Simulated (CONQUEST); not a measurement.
## A series of single points on FeClO

System: FeClO (Pmmn, 6 atoms in the cell).
Method: Kohn-Sham DFT of a periodic cell, PBEsol, PseudoDojo NC PBEsol, spin-polarised (CONQUEST 1.3).

The 7 runs differ only in the geometry, by an even scaling of the cell at fixed fractional positions. The structure derives from an entry of the Crystallography Open Database.

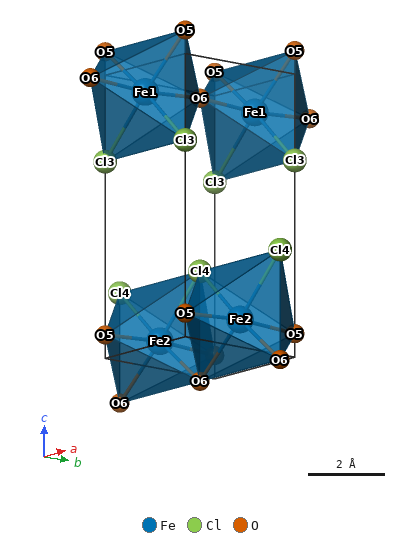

Figure 1. The structure of run 4 (polyhedral view of the cell of the calculation, seen at an oblique angle; polyhedra are completed across the faces of the cell; atoms are numbered from 1 in the order of the input).

## Input of run 4
```
IO.Title FeClO
IO.Coordinates coords.dat
IO.FractionalAtomicCoords T
IO.Iprint 2
IO.Iprint_init 1
General.NumberOfSpecies 3
General.PseudopotentialType hamann
AtomMove.TypeOfRun static
AtomMove.FullStress T
Grid.PointsAlongX 36
Grid.PointsAlongY 40
Grid.PointsAlongZ 80
DM.SolutionMethod diagon
Diag.MPMesh T
Diag.GammaCentred T
Diag.MPMeshX 6
Diag.MPMeshY 5
Diag.MPMeshZ 3
Diag.kT 0.00183747
minE.SCTolerance 1e-6
SC.MaxIters 100
IO.AtomChargeOutput T
Spin.SpinPolarised T
Spin.FixSpin F
SC.LinearMixingFactor 0.3
SC.MaxPulay 8
%block ChemicalSpeciesLabel
1 55.850 Fe
2 35.450 Cl
3 16.000 O
%endblock
%block Fe
Atom.SpinNeUp 9.5000
Atom.SpinNeDn 6.5000
%endblock
%block Cl
Atom.SpinNeUp 3.5000
Atom.SpinNeDn 3.5000
%endblock
%block O
Atom.SpinNeUp 3.0000
Atom.SpinNeDn 3.0000
%endblock
```

Command:
```bash
OMP_NUM_THREADS=1 Conquest
```

Lattice vectors (Å) and fractional positions of run 4:
```
   3.300000    0.000000    0.000000
   0.000000    3.750000    0.000000
   0.000000    0.000000    7.650000
Fe  0.500000  0.000000  0.903000
Fe  0.000000  0.500000  0.097000
Cl  0.000000  0.000000  0.695000
Cl  0.500000  0.500000  0.305000
O   0.000000  0.000000  0.083000
O   0.500000  0.500000  0.917000
```

Run 5 has the same physical settings and fractional positions; its lattice vectors (Å) are:
```
   3.321855    0.000000    0.000000
   0.000000    3.774835    0.000000
   0.000000    0.000000    7.700664
```

## Results, with one run withheld

```tsv
run	volume per atom (Å³)	free energy per atom, from the lowest run given (meV)	pressure (GPa)
1	14.831	46.24	8.45
2	15.147	31.50	6.69
3	15.463	19.45	5.57
4	15.778	9.38	4.38
5	16.094	?	?
6	16.409	0.00	0.30
7	16.725	1.36	−1.68
```

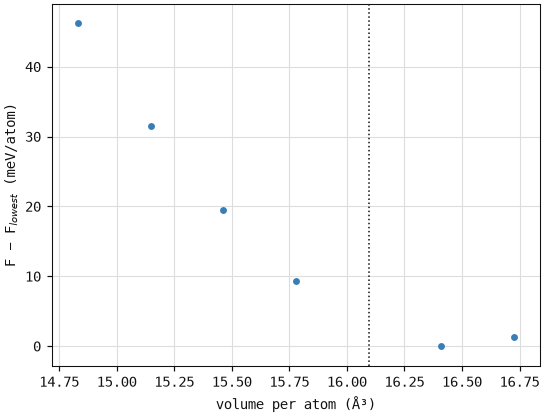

Figure 2. Free energy per atom of the runs given; the dotted line marks run 5.

Estimate the energy of run 5 from the others.

A cubic polynomial in V^(−2/3) (the Birch–Murnaghan form), fitted to the 6 runs given, misses them by at most 0.23 meV per atom. With x = V^(−2/3) − 0.15948 Å⁻², it reads F = 11.523 + 4233.5 x + 3.1213e+05 x² − 1.4577e+07 x³ (meV per atom). At run 5 it gives 2.87 meV per atom, and the run itself gives 2.65. The slope of the fit gives a pressure −dF/dV of 2.41 GPa there, and the run prints 2.40 GPa. The fit has its minimum at 16.473 Å³ per atom, where V d²F/dV² gives 110 GPa. Cell shape and fractional positions are held, so this is the stiffness under even scaling; the relaxed bulk modulus wasn't computed and can be far lower in a crystal of layers, chains or molecules like this one.

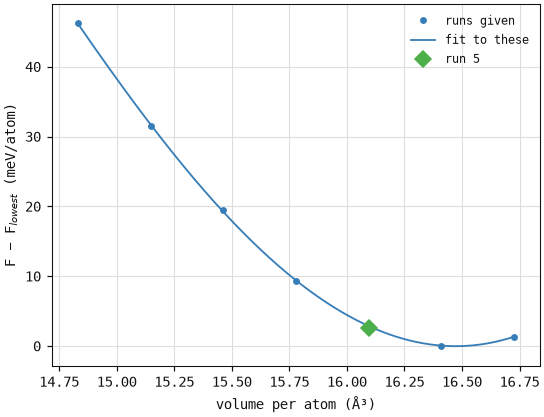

Figure 3. The fit and the withheld run.

## Some lines of the output (run 5)
```
[...]
          DFT Total Energy                 :      -316.106794026641865 Ha
          Free Energy (E-TS)               :      -316.108520656659778 Ha
          DFT Total Energy                 :      -316.106887559962502 Ha
          Free Energy (E-TS)               :      -316.108520526040252 Ha
          DFT Total Energy                 :      -316.106891567286993 Ha
          Free Energy (E-TS)               :      -316.108520468914605 Ha
          DFT Total Energy                 :      -316.106892393539852 Ha
          Free Energy (E-TS)               :      -316.108520763317074 Ha
          DFT Total Energy                 :      -316.106892610841214 Ha
          Free Energy (E-TS)               :      -316.108520737850256 Ha
          DFT Total Energy                 :      -316.106892891789130 Ha
      | Free Energy as E-TS      =      -316.108520737850256 Ha
      |* DFT total energy        =      -316.106892891789130 Ha
    force: Average pressure:      2.39826710 GPa
```

Notes: With a small basis of atomic orbitals these values can differ much from converged plane-wave results.

Cost: 7 timed runs behind this (PBEsol equation of state) took 95 s to 2 min of wall time each (median 1.8 min), on one thread of Intel Xeon 6975P-C (Granite Rapids). The hosts were shared, so the times are rough.
